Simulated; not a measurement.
ZrPt: single-point calculation

System: ZrPt (Pm-3m, 2 atoms in the cell).
Method: DFT, PBE, plane waves, PAW, Ueff = 2 eV on Pt d, no spin polarisation.

The structure derives from an entry of the Crystallography Open Database. Figures and captions count atoms from 1; the log counts them from 0 in places.

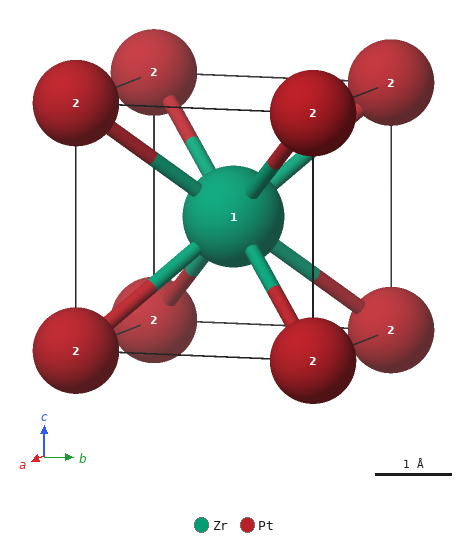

*The input geometry (ball-and-stick view of the cell of the calculation, seen slightly off an axis; atoms are numbered from 1 in the order of the input).*

Near neighbours in the crystal (not all of them lie inside the picture): Zr has 8 Pt at 2.87 Å; Pt has 8 Zr at 2.87 Å.

The input:
```yaml
crystal:
  lattice:
    - [3.31, 0.0, 0.0]
    - [0.0, 3.31, 0.0]
    - [0.0, 0.0, 3.31]
  atoms:
    - { symbol: Zr, position: [0.5, 0.5, 0.5] }
    - { symbol: Pt, position: [0.0, 0.0, 0.0] }
kpoints:
  mp_grid: { grid: [11, 11, 11], shift: [0.5, 0.5, 0.5] }
  band_path:
    path:
      - [0.0, 0.0, 0.0]
      - [0.0, 0.5, 0.0]
      - [0.5, 0.5, 0.0]
      - [0.0, 0.0, 0.0]
      - [0.5, 0.5, 0.5]
      - [0.0, 0.5, 0.0]
      - [0.5, 0.5, 0.5]
      - [0.5, 0.5, 0.0]
    npoints: 14
scf:
  occupations: { method: fermi_dirac, width: 0.08 }
  convergence: { dr2_threshold: 1.0e-11 }
hamiltonian:
  xc: pbe
  pseudopotentials: { kind: paw }
  hubbard: { sites: [{ species: Pt, l: d, u_eff: 2.0 }], double_counting: amf }
output:
  forces: true
  stress: true
  eigenvalues: true
  efg: { contact_densities: true }
  populations: true
  write_density: true
  write_potential: true
  elf: true
  volumetric_format: npy
```

Hardware: 1 thread of Intel Xeon @ 2.50GHz (Skylake/Cascade Lake), 160 GiB of memory available, shared host.

Command:
```bash
dft run input.yaml --threads 1 --pin off --max-ram 2048MiB --backend cpu --events-out ev --progress --plain --runs-dir out
```

What the program printed:
```
Zr: projections on atomic orbitals take those of the free atom [Ar 3d10] 4s2 4p6 4d2 5s2, of charge +0.00 (hamiltonian.pseudopotentials.projection_atoms); the dataset's partial waves leave at most 4.4e-6 of an orbital's norm unspanned inside its sphere
Pt: projections on atomic orbitals take those of the free atom [Kr 4d10 4f14] 5s2 5p6 5d9 6s1, of charge +0.00 (hamiltonian.pseudopotentials.projection_atoms); the dataset's partial waves leave at most 9.1e-5 of an orbital's norm unspanned inside its sphere
Zr, Pt: output.efg is read without spin–orbit coupling, which moves field gradients at and beside such atoms by some per cent and up to a factor of two; PAW files take it under magnetization.noncollinear and magnetization.spin_orbit
Engine: dft, x86_64-unknown-linux-gnu
Pseudopotentials: kind: paw
Pseudopotential: Zr, paw, valence charge 12, recommended cutoff 420 eV (normal), Zr.paw
Pseudopotential: Pt, paw, valence charge 18, recommended cutoff 420 eV (normal), Pt.paw
Functional definition: PBE
  parameter kappa = 0.804
  parameter beta = 0.06672455060314922
  exchange = pbe_x(kappa = kappa, mu = beta*pi^2/3)
  correlation = pbe_c(beta = beta)
Crystal: 2 atoms, lattice volume = 36.265 Å³
Basis set: ecut = 420 eV, 739 PW (Γ), exchange–correlation on 48×48×48 points (8 copies of the dense FFT grid, shifted against one another)
Bands: 19, of which v1, the nominal top of the filled ones, is band 15 counted from 1 (14 counted from 0)
Symmetry: 48 space group operations
Space group: Pm-3m (ITA 221), of the structure as read, at distance tolerance 3.3e-5 Å
k-points: 56 of 1331
Non-local potential: Zr, projectors of the file, l = 0: 3, l = 1: 2, l = 2: 2, l = 3: 2
Non-local potential: Pt, projectors of the file, l = 0: 3, l = 1: 2, l = 2: 2, l = 3: 1
PAW form: soft (Blöchl's): semilocal exchange-correlation on the pseudo side does not see the compensation charge
PAW one-centre angular grid: Zr, 590 points (default); XC on 64 Gauss nodes
PAW one-centre angular grid: Pt, 590 points (default); XC on 64 Gauss nodes
Initial density: superposition of atomic densities (chi_scale 0.1, normalization cell, long waves kept (reshape's long-wave potential 0.00 eV rms))
Initial wavefunctions: pseudopotential atomic-orbital guess
Functional: x = pbe(κ = 0.804, μ = 0.2195149727645171), c = pbe(β = 0.06672455060314922)
SCF iter   1: F=—  HF=-16714.307036 eV  |F-HF|=—  |Δ(HF+E_count)|=         —  Δρ=2.80e-1  dr2=5.36e1  ethr=3.10e-3  ⟨swp⟩=4.0  Hψ=4191  notcnv=0
preconditioner: auto → none  [metal: Δε(μ)=0.012 eV  Ē_g=4.758 eV  σ=0.080 eV  W_gap=0.04  n_scr=6 (ndim 8)  ℏωp=23.1 eV  f_vac=0.000  D(μ)=3.34/eV (n_scr^D=32)  sad-step TF]
SCF iter   2: F=—  HF=-16709.197313 eV  |F-HF|=—  |Δ(HF+E_count)|=    5.11e0  Δρ=8.46e-2  dr2=4.20e0  ethr=3.10e-3  ⟨swp⟩=3.4  Hψ=2823  notcnv=0
SCF iter   3: F=—  HF=-16708.792391 eV  |F-HF|=—  |Δ(HF+E_count)|=   4.05e-1  Δρ=3.94e-2  dr2=9.84e-1  ethr=3.10e-3  ⟨swp⟩=2.7  Hψ=2294  notcnv=0
SCF iter   4: F=—  HF=-16708.687692 eV  |F-HF|=—  |Δ(HF+E_count)|=   1.05e-1  Δρ=5.84e-3  dr2=1.08e-2  ethr=3.10e-3  ⟨swp⟩=2.1  Hψ=1679  notcnv=0
SCF iter   5: F=—  HF=-16708.686553 eV  |F-HF|=—  |Δ(HF+E_count)|=   1.14e-3  Δρ=1.53e-3  dr2=7.18e-4  ethr=3.61e-5  ⟨swp⟩=1.5  Hψ=1590  notcnv=0
SCF iter   6: F=—  HF=-16708.686491 eV  |F-HF|=—  |Δ(HF+E_count)|=   6.20e-5  Δρ=1.82e-4  dr2=6.63e-6  ethr=2.39e-6  ⟨swp⟩=2.3  Hψ=1567  notcnv=0
SCF iter   7: F=—  HF=-16708.686493 eV  |F-HF|=—  |Δ(HF+E_count)|=   1.63e-6  Δρ=2.32e-5  dr2=3.31e-7  ethr=2.21e-8  ⟨swp⟩=2.1  Hψ=1697  notcnv=0
SCF iter   8: F=—  HF=-16708.686489 eV  |F-HF|=—  |Δ(HF+E_count)|=   3.60e-6  Δρ=7.70e-6  dr2=4.29e-8  ethr=1.10e-9  ⟨swp⟩=1.5  Hψ=1230  notcnv=0
SCF iter   9: F=—  HF=-16708.686489 eV  |F-HF|=—  |Δ(HF+E_count)|=   6.81e-9  Δρ=2.00e-6  dr2=3.02e-9  ethr=1.43e-10  ⟨swp⟩=1.6  Hψ=1205  notcnv=0
SCF iter  10: F=—  HF=-16708.686489 eV  |F-HF|=—  |Δ(HF+E_count)|=  4.98e-10  Δρ=2.70e-7  dr2=3.89e-11  ethr=1.01e-11  ⟨swp⟩=2.0  Hψ=1440  notcnv=0
SCF iter  11: F=-16708.686489 eV  HF=-16708.686489 eV  |F-HF|=3.64e-12  |Δ(HF+E_count)|=  3.64e-12  Δρ=2.37e-8  dr2=2.90e-13  ethr=1.00e-12  ⟨swp⟩=5.1  Hψ=4619  notcnv=0
SCF 1 converged in 11 iterations: F = -16708.686489 eV  dr2 = 2.90e-13
  greatest PAW one-centre occupation: 1.000 electrons in one spin orbital (limit 2), on the Pt atom at site 1 (counted from 0), in its partial waves of l = 0
```

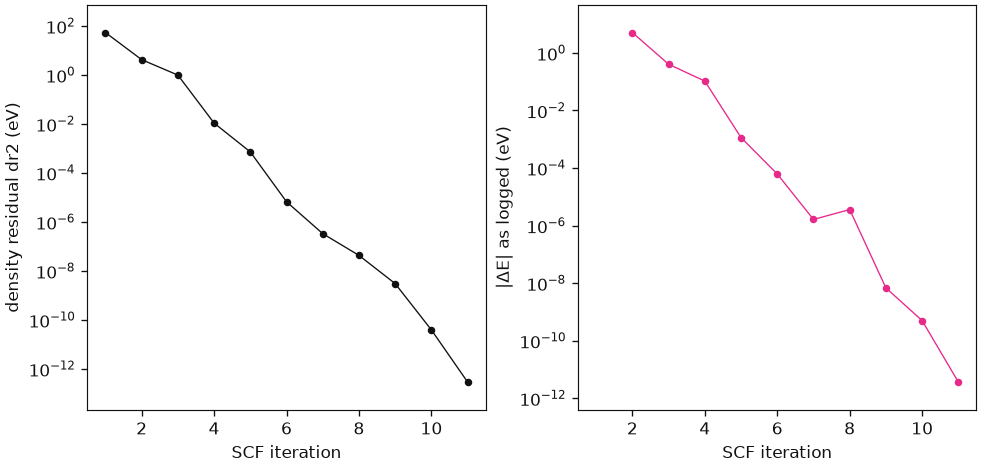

*Convergence of the self-consistent field: density residual dr2 and size of the energy change against the SCF iteration.*

The residual falls at every step.

```
NSCF: frozen V_eff on 99 k-points
SCF converged after 11 iterations
Free energy (F): -16708.686489 eV
Harris-Foulkes:  -16708.686489 eV  (|F-HF|=3.64e-12)
Internal energy: -16708.643327 eV  (E = F + TS)
E sigma→0 (E₀):  -16708.664908 eV
Entropy (-TS):   -0.043162 eV (-21.581 meV/atom)
Fermi energy:    19.287178 eV
--- Per-component energies (eV) ---
  E_band       = -252.264426
  E_kinetic    = 974.277961
  E_local      = -2332.572439  (includes V_loc(G=0)·N_el)
  E_nonlocal   = 277.960533
  E_hartree    = 847.480837
  E_xc         = -425.717767
  E_vxc        = -496.729292  (∫ρ·V_xc dr)
  E_hubbard    = -0.000206  (on-site DFT+U / exact-exchange correction)
  E_vhub       = -0.000412  (the Hubbard potential's part of the band-sum identity)
  E_paw        = -12408.198612  (= ΣΔE_a)
  E_vpaw       = -370.162643  (= ΣTr[D̂ρ^β])
  E_aug_tail   = 0.000216  (compensation charges beyond the density's cutoff)
  E_ewald      = -3641.873849
  E_smearing   = -0.043162  (= −TS)
  E_closure    = 0.000000  (closes the sum)
  Σ components = -16708.686489   (vs F -16708.686489, Δ=0.00e0)
DFT+U double counting: amf (around mean field; hamiltonian.hubbard.double_counting)
--- Forces (eV/Å), atoms counted from 1 ---
  atom   1  Zr     0.00000000    -0.00000000     0.00000000
  atom   2  Pt    -0.00000000     0.00000000     0.00000000
  max |Σ_I F_I| component: 1.76e-29 eV/Å
--- Stress (GPa, compression-positive) ---
        7.329186      -0.000000       0.000000
        0.000000       7.329186       0.000000
        0.000000       0.000000       7.329186
  P = ⅓ Tr σ = 7.3292 GPa (73.292 kbar)
--- PAW observables at the nuclei: V_zz in 10²¹ V/m², potentials from the cell's mean, atoms counted from 1 ---
  atom   1  Zr V_zz =    +0.000000   η = 0.0000   by run symmetry: forbidden
            electrostatic potential = -5934.605396 V   contact ρ = 490531.557836 e/Å³
  atom   2  Pt V_zz =    +0.000000   η = 0.0000   by run symmetry: forbidden
            electrostatic potential = -16122.694982 V   contact ρ = 12084763.860229 e/Å³
--- Band table (eV; the first three rows and the last of 56) ---
  k-point 0: bands = ["-79.5433", "-33.7582", "-33.7577", "-33.7577", "-30.0971", "-7.9642", "-7.9601", "-7.9601", "11.0643", "13.5683", "13.5683", "15.9632", "15.9632", "16.0498", "20.0775", "20.0775", "22.6303", "23.0780", "23.0780"]
  k-point 1: bands = ["-79.5432", "-33.7640", "-33.7575", "-33.7573", "-30.0903", "-8.0296", "-7.9587", "-7.9570", "11.3853", "13.6946", "13.7925", "15.8969", "15.9258", "16.1316", "19.7981", "20.1763", "21.7982", "22.1948", "23.0540"]
  k-point 2: bands = ["-79.5430", "-33.7741", "-33.7567", "-33.7565", "-30.0790", "-8.1416", "-7.9525", "-7.9516", "11.9851", "13.9308", "14.1846", "15.8388", "15.8690", "16.2236", "19.3141", "20.1441", "21.0046", "21.2318", "22.8052"]
  k-point 55: bands = ["-79.5413", "-33.7834", "-33.7834", "-33.7834", "-30.0023", "-8.2804", "-8.2804", "-8.2804", "14.9955", "14.9955", "14.9955", "16.7231", "16.7231", "16.7231", "17.4393", "17.4393", "21.3739", "23.7975", "23.7975"]
Occupation matrices written to [file]
--- Löwdin populations: 2 sites ---
  site symbol       q [e]
     0     Zr     11.8952
     1     Pt     17.8812
  spilling = 0.007453 (of n_electrons = 30.000000)
```

File populations.tsv:
```
# site	symbol	l	j	q
# orbitals = lowdin
# n_electrons = 30.000000
# spilling = 0.007453
# projection_atom_Zr: [Ar 3d10] 4s2 4p6 4d2 5s2
# projection_atom_Pt: [Kr 4d10 4f14] 5s2 5p6 5d9 6s1
0	Zr	0_4S	-	1.958431
0	Zr	0_5S	-	0.854863
0	Zr	1_4P	-	5.988812
0	Zr	2_4D	-	3.093138
1	Pt	0_5S	-	1.965291
1	Pt	0_6S	-	1.026404
1	Pt	1_5P	-	5.985746
1	Pt	2_5D	-	8.903729
```

File rho_z.tsv:
```
# z_ang	rho[e/angstrom^3]
# format = dft-planar-average/11
# lattice	3.310000000	0.000000000	0.000000000
# lattice	0.000000000	3.310000000	0.000000000
# lattice	0.000000000	0.000000000	3.310000000
# sites	2
# site	40	1.655000000	1.655000000	1.655000000
# site	78	0.000000000	0.000000000	0.000000000
0.000000	1.500498e0
0.137917	1.435893e0
0.275833	1.258357e0
0.413750	1.011900e0
0.551667	7.584765e-1
0.689583	5.619656e-1
0.827500	4.666213e-1
0.965417	4.778343e-1
1.103333	5.628473e-1
1.241250	6.725074e-1
1.379167	7.597419e-1
1.517083	8.034053e-1
1.655000	8.144258e-1
1.792917	8.034053e-1
1.930833	7.597419e-1
2.068750	6.725074e-1
2.206667	5.628473e-1
2.344583	4.778343e-1
2.482500	4.666213e-1
2.620417	5.619656e-1
2.758333	7.584765e-1
2.896250	1.011900e0
3.034167	1.258357e0
3.172083	1.435893e0
```

File v_z.tsv:
```
# z_ang	v_es[eV]	v_tot[eV]
# format = dft-planar-average/11
# xc	pbe
# density_cutoff_ev	1680
# datasets	Zr=:simpson_from_first_knot:soft	Pt=:simpson_from_first_knot:soft
# lattice	3.310000000	0.000000000	0.000000000
# lattice	0.000000000	3.310000000	0.000000000
# lattice	0.000000000	0.000000000	3.310000000
# sites	2
# site	40	1.655000000	1.655000000	1.655000000
# site	78	0.000000000	0.000000000	0.000000000
0.000000	4.871051e0	-9.133215e0
0.137917	5.259844e0	-8.631983e0
0.275833	6.367518e0	-7.189520e0
0.413750	8.017428e0	-4.993041e0
0.551667	9.909827e0	-2.483662e0
0.689583	1.157941e1	-3.298111e-1
0.827500	1.237991e1	7.112035e-1
0.965417	1.178381e1	1.021283e-1
1.103333	1.004502e1	-1.834982e0
1.241250	7.944221e0	-4.209018e0
1.379167	6.067853e0	-6.321915e0
1.517083	4.787002e0	-7.755024e0
1.655000	4.331905e0	-8.262731e0
1.792917	4.787002e0	-7.755024e0
1.930833	6.067853e0	-6.321915e0
2.068750	7.944221e0	-4.209018e0
2.206667	1.004502e1	-1.834982e0
2.344583	1.178381e1	1.021283e-1
2.482500	1.237991e1	7.112035e-1
2.620417	1.157941e1	-3.298111e-1
2.758333	9.909827e0	-2.483662e0
2.896250	8.017428e0	-4.993041e0
3.034167	6.367518e0	-7.189520e0
3.172083	5.259844e0	-8.631983e0
```

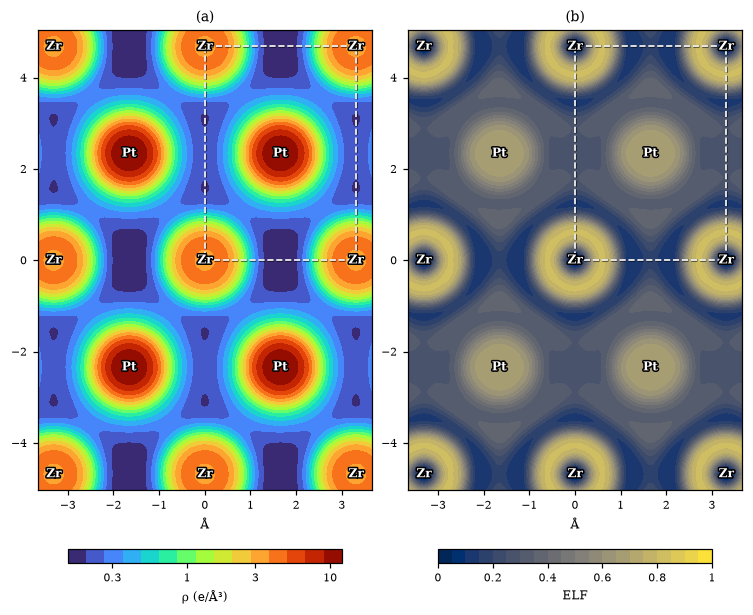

*(a) valence charge density (pseudo); (b) electron localisation function on the (101) plane of the conventional cell.*

The plane passes through Zr and Pt nuclei. Zr–Pt (2.87 Å): the density is about 0.3 e/Å³ at the midpoint; the ELF is about 0.30 at the midpoint; no shared electron pair. Away from the nuclei the density in this plane falls to 0.15 e/Å³ at its lowest. The strong features right at Zr and Pt lie inside the PAW spheres (semicore, d or f shells) and say nothing about bonding. In a PAW calculation such maps are meaningful between the atoms, not at the nuclei.

Summary:

- outcome: converged
- space group (tolerance 0.01 Å): Pm-3m (221)
- electrons treated: 30
- free energy: −16708.6865 eV
- Fermi energy: 19.287 eV
- pressure: 7.33 GPa
- largest force (length of the vector): under 0.001 eV/Å
- wall time: 14 s
- peak memory: 0.5 GiB

Settings chosen away from the usual ones: kpoints.mp_grid.shift = [0.5, 0.5, 0.5], scf.convergence.dr2_threshold = 1e-11, hamiltonian.hubbard = {"sites": [{"species": "Pt", "l": "d", "u_eff": 2.0}], "double_counting": "amf"}. The program warns: the field gradients leave out spin–orbit coupling. Spin–orbit coupling is left out, which matters for Pt. The cell is under a pressure of 7.3 GPa at this level, so it is not at its equilibrium volume.
